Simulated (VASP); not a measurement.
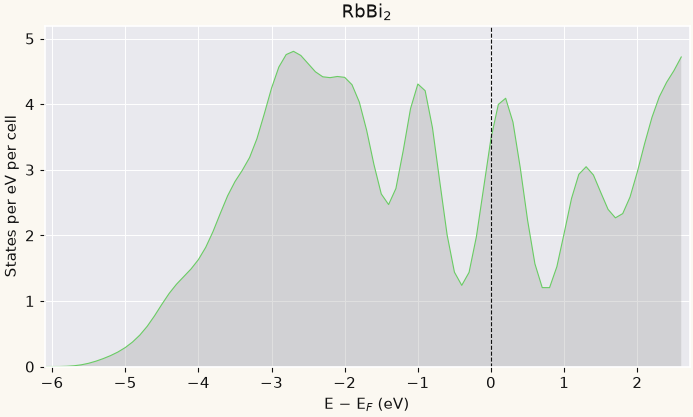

Density of states. Energies are counted from the Fermi level. The DOS curve is built from the levels of the k mesh with Gaussians 0.55 eV wide, which also blur the band edges; ripples of that width can come from the mesh.

System: RbBi2, space group Fd-3m, 6 atoms in the primitive cell; cubic a = 9.515 Å.

Level of theory: PBE, VASP PAW PBE potentials, release 64 (Rb_sv, Bi_d), no spin polarisation, no spin-orbit coupling, 8×8×8 k mesh, 520 eV cutoff, Methfessel-Paxton smearing of 0.1 eV; code VASP 6.6.1.

Q: Metal or insulator, and how many states lie at the Fermi level?

A: It is a metal. The density of states is about 3.4 per eV and cell at the Fermi level (mean within 0.1 eV) and changes fast nearby: within 0.3 eV it runs from 1.4 to 4.1 per eV and cell.

Spin-orbit coupling is left out, which matters for Bi. The cell was derived from a database entry in an earlier step, so it needn't be the measured one.

Time and hardware: the PBE band structure behind this (6 atoms in its input) needed 4.4 min on 4 MPI ranks of Intel Xeon 6975P-C (Granite Rapids). Command: `mpirun -np 4 vasp_std > vasp.out`. The host was shared with other jobs, which can slow a run.
